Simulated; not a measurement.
**Two runs on Ti4O5**

System: Ti4O5 (9 atoms in the cell).
Method of the first run: DFT r2SCAN, scalar-relativistic, plane waves, PAW, no spin polarisation (unnamed code).

The structure derives from a Materials Project entry. Text and figures count atoms from 1; the logs count them from 0 in places.

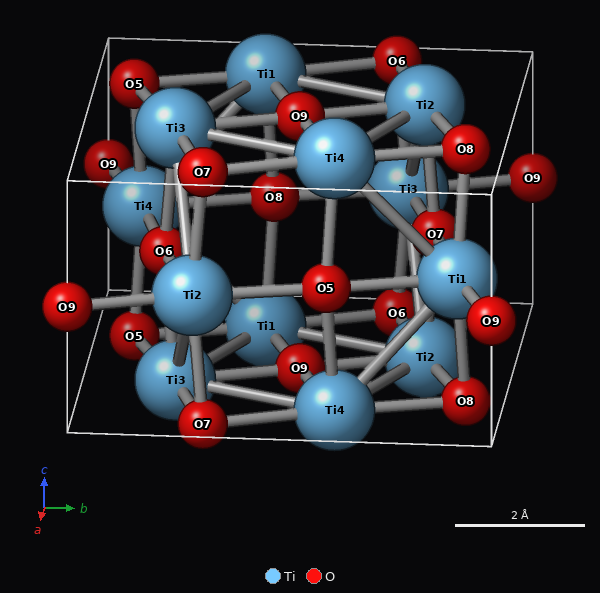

Fig. 1: The starting structure (ball-and-stick view of the cell 2 times as large as that of the calculation, set on its symmetry axes, seen at an oblique angle; atoms are numbered from 1 in the order of the input).

The input, the first run:
```yaml
crystal:
  lattice:
    - [-3.3061679222, 3.3061679222, 2.0752854791]
    - [3.3061679222, -3.3061679222, 2.0752854791]
    - [3.3061679222, 3.3061679222, -2.0752854791]
  atoms:
    - { symbol: Ti, position: [0.60869752, 0.21654752, 0.82524503] }
    - { symbol: Ti, position: [0.21654752, 0.39130248, 0.60785] }
    - { symbol: Ti, position: [0.78345248, 0.60869752, 0.39215] }
    - { symbol: Ti, position: [0.39130248, 0.78345248, 0.17475497] }
    - { symbol: O, position: [0.90887014, 0.31074964, 0.21961978] }
    - { symbol: O, position: [0.31074964, 0.09112985, 0.40187949] }
    - { symbol: O, position: [0.68925036, 0.90887014, 0.59812051] }
    - { symbol: O, position: [0.09112985, 0.68925036, 0.78038022] }
    - { symbol: O, position: [0.5, 0.5, 0.0] }
basis:
  ecutwfc: 500
kpoints:
  mp_grid: { grid: [10, 10, 10] }
hamiltonian:
  xc: r2scan
scf:
  occupations: { method: gaussian, width: 0.1 }
output:
  forces: true
  stress: true
  eigenvalues: true
relax:
  adjacent_minimum: "off"
  f_tol: 0.01
  max_steps: 80
  cell: { stress_tol: 0.05 }
```

Launched with:
```bash
dft run input.yaml --threads 4 --pin off --max-ram 10240MiB --backend cpu --events-out ev --progress --plain --runs-dir out
```

Hardware: 4 threads of Intel Xeon (Granite Rapids), 192 GiB of memory available, shared host.

Output, shortened to warnings, some set-up lines, iterations and results (the first run):
```
Basis set: ecut = 500 eV, 2295 PW (Γ), exchange–correlation on 160×160×160 points (64 copies of the dense FFT grid, shifted against one another)
Symmetry: 8 space group operations
k-points: 144 of 1000
Initial density: superposition of atomic densities (neutral atoms: chi_scale 0, normalization atom), corrected by the library's trained network
[...]
SCF iter   1: F=—  HF=-12873.662345 eV  |F-HF|=—  |Δ(HF+E_count)|=         —  Δρ=1.99e-2  dr2=3.54e-1  dr2_τ=4.74e-1  ethr=1.77e-3  ⟨swp⟩=4.5  Hψ=25839  notcnv=0
SCF iter   2: F=—  HF=-12874.016720 eV  |F-HF|=—  |Δ(HF+E_count)|=   3.54e-1  Δρ=1.04e-2  dr2=6.07e-2  dr2_τ=1.98e-2  ethr=4.53e-4  ⟨swp⟩=3.0  Hψ=14882  notcnv=0  defer=299
SCF iter   3: F=—  HF=-12874.003905 eV  |F-HF|=—  |Δ(HF+E_count)|=   1.28e-2  Δρ=2.29e-3  dr2=4.92e-3  dr2_τ=3.78e-4  ethr=7.78e-5  ⟨swp⟩=3.0  Hψ=13227  notcnv=0  defer=299
SCF iter   4: F=—  HF=-12874.003210 eV  |F-HF|=—  |Δ(HF+E_count)|=   6.94e-4  Δρ=7.49e-4  dr2=3.48e-4  dr2_τ=7.75e-5  ethr=6.31e-6  ⟨swp⟩=2.0  Hψ=9963  notcnv=0  defer=299
SCF iter   5: F=—  HF=-12874.003116 eV  |F-HF|=—  |Δ(HF+E_count)|=   9.48e-5  Δρ=1.72e-4  dr2=2.14e-5  dr2_τ=1.31e-6  ethr=4.46e-7  ⟨swp⟩=2.4  Hψ=12439  notcnv=0  defer=299
[... 18 lines ...]
SCF iter   3: F=—  HF=-12874.006781 eV  |F-HF|=—  |Δ(HF+E_count)|=   1.19e-8  Δρ=2.29e-6  dr2=3.30e-9  dr2_τ=4.94e-10  ethr=4.68e-11  ⟨swp⟩=2.0  Hψ=11982  notcnv=0
SCF iter   4: F=—  HF=-12874.006781 eV  |F-HF|=—  |Δ(HF+E_count)|=  1.09e-10  Δρ=4.83e-7  dr2=1.25e-10  dr2_τ=1.04e-11  ethr=4.23e-12  ⟨swp⟩=2.0  Hψ=11980  notcnv=0
SCF iter   5: F=-12874.006781 eV  HF=-12874.006781 eV  |F-HF|=1.09e-11  |Δ(HF+E_count)|=  6.91e-11  Δρ=1.13e-7  dr2=6.47e-12  dr2_τ=5.80e-13  ethr=1.00e-12  ⟨swp⟩=7.6  …
SCF 4 converged in 5 iterations: F = -12874.006781 eV  dr2 = 6.47e-12
relax step   4: F+E_penalty+E_count = -12874.00678094 eV  Δ(F+E_penalty+E_count) = +5.216e-4 eV  max|allowed force component| = 6.991e-3 eV/Å  Δτ_max = 0.0000 Å  P = +0.021 …
basis re-selected at this cell: Δ(F+E_penalty+E_count) = +5.216e-4 eV, ΔP = +0.001 GPa vs the last step (what re-selecting the basis moved, of the pressure what is left beyond the Pulay correction that the steps carried, after the strain that the cell walked since its last selection, with what the …
SCF converged after 5 iterations
Free energy (F): -12874.006781 eV
Harris-Foulkes:  -12874.006781 eV  (|F-HF|=1.09e-11)
Internal energy: -12873.987883 eV  (E = F + TS)
E sigma→0 (E₀):  -12873.997332 eV
Entropy (-TS):   -0.018897 eV (-2.100 meV/atom)
Fermi energy:    15.544739 eV
--- Per-component energies (eV) ---
  E_band       = -584.435218
  E_kinetic    = 1989.965554
  E_local      = -4563.140922  (includes V_loc(G=0)·N_el)
  E_nonlocal   = 267.016575
  E_hartree    = 1813.966591
  E_xc         = -746.017455
  E_vxc        = -1068.794775  (∫ρ·V_xc dr)
  E_paw        = -5028.871865  (= ΣΔE_a)
  E_vpaw       = -907.378284  (= ΣTr[D̂ρ^β])
  E_aug_tail   = 0.005382  (compensation charges beyond the density's cutoff)
  E_vtau       = 69.958124  (kinetic-family band-sum trace: ∫τ·v_τ [+ j·A + Jᵃ·Aᵃ] dr)
  E_ewald      = -6605.738209
  E_core_change = -1.173533  (= ΣΔE_core)
  E_smearing   = -0.018897  (= −TS)
  E_closure    = -0.000000  (closes the sum)
  Σ components = -12874.006781   (vs F -12874.006781, Δ=0.00e0)
--- Forces (eV/Å), atoms counted from 1 ---
  atom   1  Ti     0.00699051    -0.00216551     0.00000000
  atom   2  Ti     0.00216551     0.00699051     0.00000000
  atom   3  Ti    -0.00216551    -0.00699051     0.00000000
  atom   4  Ti    -0.00699051     0.00216551     0.00000000
  atom   5  O     -0.00154956    -0.00593520     0.00000000
  atom   6  O      0.00593520    -0.00154956    -0.00000000
  atom   7  O     -0.00593520     0.00154956     0.00000000
  atom   8  O      0.00154956     0.00593520     0.00000000
  atom   9  O      0.00000000     0.00000000     0.00000000
  max |Σ_I F_I| component: 8.67e-19 eV/Å
--- Stress (GPa, compression-positive) ---
        0.024498      -0.000000       0.000000
        0.000000       0.024498       0.000000
        0.000000       0.000000       0.012883
  P = ⅓ Tr σ = 0.0206 GPa (0.206 kbar)
--- Relaxed structure (3 steps of the walk, 3 accepted, 1 SCFs on fresh bases) ---
[...]
```

For the second run the input was changed thus:
```diff
-basis:
-  ecutwfc: 500
+  pseudopotentials: { kind: paw, source: jth }
+  mixing: { algorithm: msr1, beta: 0.05, ndim: 2 }
+accuracy: low
```

How does the second run compare with the first run?

The total energies belong to different models, so their difference says nothing on which is more stable or more accurate. The volume per atom goes from 10.01 to 10.06 Å³. The SCF takes 38 iterations over all geometry steps against 20. On the same kind of shared host the second run took about 4.7 times as long. The two runs start from different initial densities, which also moves the count.

Output, shortened to warnings, some set-up lines, iterations and results (the second run):
```
Warning: [file] the checks of this Ti dataset prove no rule for summing its radial tables, as where they were carried onto another mesh than they were made on, and Gregory's rule is taken, under which a leading mesh point left out moves its sums only by what lay on the interval it spanned. That does not make them correct, and they differ from Quantum ESPRESSO's on this file; a re-export a …
Warning: [file] the checks of this O dataset prove no rule for summing its radial tables, as where they were carried onto another mesh than they were made on, and Gregory's rule is taken, under which a leading mesh point left out moves its sums only by what lay on the interval it spanned. That does not make them correct, and they differ from Quantum ESPRESSO's on this file; a re-export a fraction …
Basis set: ecut = 1380 eV, 10613 PW (Γ), exchange–correlation on 192×192×192 points (27 copies of the dense FFT grid, shifted against one another)
Symmetry: 8 space group operations
k-points: 144 of 1000
Initial density: superposition of atomic densities (chi_scale 0.1, normalization cell, long waves kept (reshape's long-wave potential 0.01 eV rms))
[...]
SCF iter   1: F=—  HF=-12872.871354 eV  |F-HF|=—  |Δ(HF+E_count)|=         —  Δρ=6.57e-2  dr2=4.09e0  dr2_τ=1.29e0  ethr=3.10e-3  ⟨swp⟩=5.4  Hψ=33651  notcnv=0
SCF iter   2: F=—  HF=-12873.047408 eV  |F-HF|=—  |Δ(HF+E_count)|=   1.76e-1  Δρ=6.36e-2  dr2=3.81e0  dr2_τ=4.34e-2  ethr=3.10e-3  ⟨swp⟩=2.0  Hψ=8979  notcnv=0  defer=218
SCF iter   3: F=—  HF=-12873.110764 eV  |F-HF|=—  |Δ(HF+E_count)|=   6.34e-2  Δρ=5.45e-2  dr2=2.01e0  dr2_τ=5.35e-1  ethr=3.10e-3  ⟨swp⟩=5.3  Hψ=15341  notcnv=0  defer=222
SCF iter   4: F=—  HF=-12872.775854 eV  |F-HF|=—  |Δ(HF+E_count)|=   3.35e-1  Δρ=1.79e-2  dr2=1.89e-1  dr2_τ=2.30e-2  ethr=2.57e-3  ⟨swp⟩=3.2  Hψ=12119  notcnv=0  defer=280
SCF iter   5: F=—  HF=-12872.780450 eV  |F-HF|=—  |Δ(HF+E_count)|=   4.60e-3  Δρ=6.64e-3  dr2=5.22e-2  dr2_τ=2.52e-3  ethr=2.42e-4  ⟨swp⟩=2.0  Hψ=9947  notcnv=0  defer=280
[... 36 lines ...]
SCF iter   4: F=—  HF=-12872.782055 eV  |F-HF|=—  |Δ(HF+E_count)|=   5.94e-9  Δρ=1.39e-6  dr2=6.78e-10  dr2_τ=3.16e-10  ethr=4.16e-12  ⟨swp⟩=2.0  Hψ=9991  notcnv=0
SCF iter   5: F=—  HF=-12872.782055 eV  |F-HF|=—  |Δ(HF+E_count)|=   2.54e-9  Δρ=4.23e-7  dr2=9.08e-11  dr2_τ=3.19e-11  ethr=1.00e-12  ⟨swp⟩=6.0  Hψ=32188  notcnv=0
SCF iter   6: F=-12872.782055 eV  HF=-12872.782055 eV  |F-HF|=7.28e-12  |Δ(HF+E_count)|=  2.55e-10  Δρ=1.38e-7  dr2=1.29e-11  dr2_τ=6.46e-12  ethr=1.00e-12  ⟨swp⟩=5.0  …
SCF 4 converged in 6 iterations: F = -12872.782055 eV  dr2 = 1.29e-11
relax step   4: F+E_penalty+E_count = -12872.78205542 eV  Δ(F+E_penalty+E_count) = +9.023e-5 eV  max|allowed force component| = 4.776e-3 eV/Å  Δτ_max = 0.0000 Å  P = +0.008 …
basis re-selected at this cell: Δ(F+E_penalty+E_count) = +9.023e-5 eV, ΔP = -0.000 GPa vs the last step (what re-selecting the basis moved, of the pressure what is left beyond the Pulay correction that the steps carried, after the strain that the cell walked since its last selection, with what the …
SCF converged after 6 iterations
Free energy (F): -12872.782055 eV
Harris-Foulkes:  -12872.782055 eV  (|F-HF|=7.28e-12)
Internal energy: -12872.763094 eV  (E = F + TS)
E sigma→0 (E₀):  -12872.772574 eV
Entropy (-TS):   -0.018962 eV (-2.107 meV/atom)
Fermi energy:    15.641175 eV
--- Per-component energies (eV) ---
  E_band       = -575.720005
  E_kinetic    = 1901.546145
  E_local      = -4999.537645  (includes V_loc(G=0)·N_el)
  E_nonlocal   = 763.684386
  E_hartree    = 1740.312235
  E_xc         = -742.382088
  E_vxc        = -1022.997665  (∫ρ·V_xc dr)
  E_paw        = -4939.221617  (= ΣΔE_a)
  E_vpaw       = -767.451972  (= ΣTr[D̂ρ^β])
  E_aug_tail   = -0.000092  (compensation charges beyond the density's cutoff)
  E_vtau       = 68.412339  (kinetic-family band-sum trace: ∫τ·v_τ [+ j·A + Jᵃ·Aᵃ] dr)
  E_ewald      = -6596.006362
  E_core_change = -1.158053  (= ΣΔE_core)
  E_smearing   = -0.018962  (= −TS)
  E_closure    = -0.000000  (closes the sum)
  Σ components = -12872.782055   (vs F -12872.782055, Δ=0.00e0)
--- Forces (eV/Å), atoms counted from 1 ---
  atom   1  Ti     0.00477634    -0.00287912     0.00000000
  atom   2  Ti     0.00287912     0.00477634     0.00000000
  atom   3  Ti    -0.00287912    -0.00477634     0.00000000
  atom   4  Ti    -0.00477634     0.00287912     0.00000000
  atom   5  O     -0.00069039    -0.00368623     0.00000000
  atom   6  O      0.00368623    -0.00069039    -0.00000000
  atom   7  O     -0.00368623     0.00069039    -0.00000000
  atom   8  O      0.00069039     0.00368623     0.00000000
  atom   9  O      0.00000000     0.00000000     0.00000000
  max |Σ_I F_I| component: 1.25e-18 eV/Å
--- Stress (GPa, compression-positive) ---
        0.015675       0.000000       0.000000
       -0.000000       0.015675       0.000000
        0.000000       0.000000      -0.008239
  P = ⅓ Tr σ = 0.0077 GPa (0.077 kbar)
--- Relaxed structure (3 steps of the walk, 3 accepted, 1 SCFs on fresh bases) ---
[...]
```

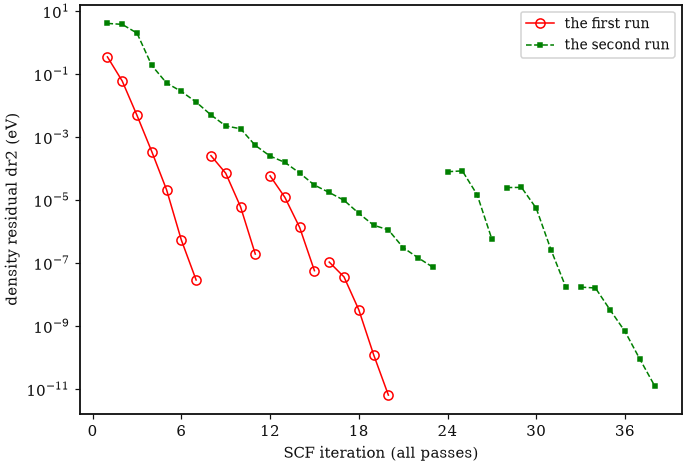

Fig. 2: Convergence of the two runs: density residual dr2 against the SCF iteration. A break in a curve parts two SCF passes. The first run takes 20 iterations in all, and the second run takes 38.

The two runs side by side:

| quantity | the first run | the second run |
| --- | --- | --- |
| outcome | converged | converged |
| free energy per atom (eV) | −1430.4452 | −1430.3091 |
| energy per atom, smearing taken to zero (eV) | −1430.4441 | −1430.3081 |
| gap on the mesh (eV) | 0.00 | 0.00 |
| pressure (GPa) | 0.02 | 0.01 |
| volume per atom (Å³) | 10.01 | 10.06 |
| largest force (eV/Å) | 0.007 | 0.006 |
| SCF iterations | 20 | 38 |
| irreducible k-points | 144 | 144 |
| wall time (shared host) | 35 s | 2.8 min |

For the second run: These settings are looser than, or depart from, a standard set-up, so the numbers are not reference values for this system. The input asks for low accuracy.
